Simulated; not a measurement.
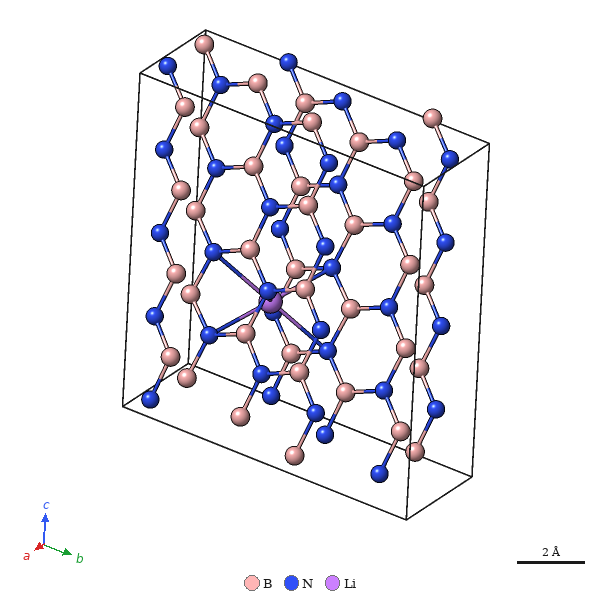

Crystal structure, ball-and-stick style, seen slightly off an axis. One supercell is framed, with atoms on its boundary repeated. The host is BN, in a cell of 64 sites, and the cell carries a charge of +1.

What kind of defect was put in?

An interstitial lithium atom. It is bonded to six N at about 2.4 Å.

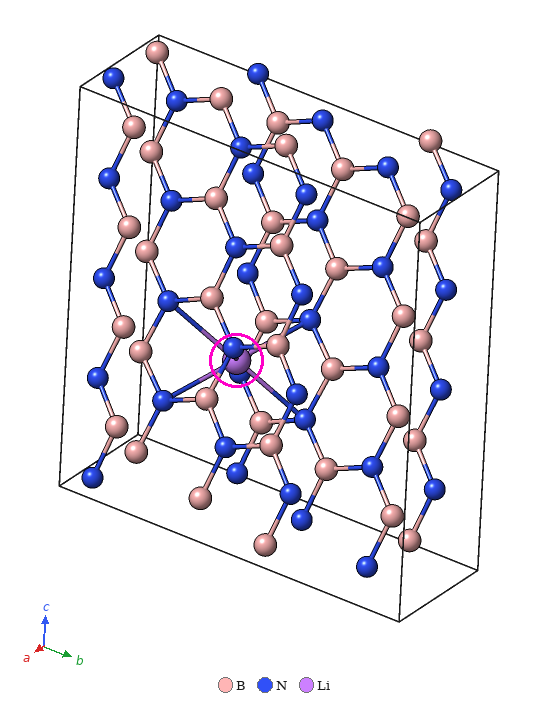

The same cell with a ring at the defect's site.

The atoms were relaxed in the host's cell with DFT PBE, scalar-relativistic, plane waves, PAW.

Run time: the PBE relaxation behind this (65 atoms in its input) needed 18 s on 4 threads of Arm Neoverse V2, with a peak memory of 0.84 GiB. The machine was shared, so the time is rough. The program was a development build.
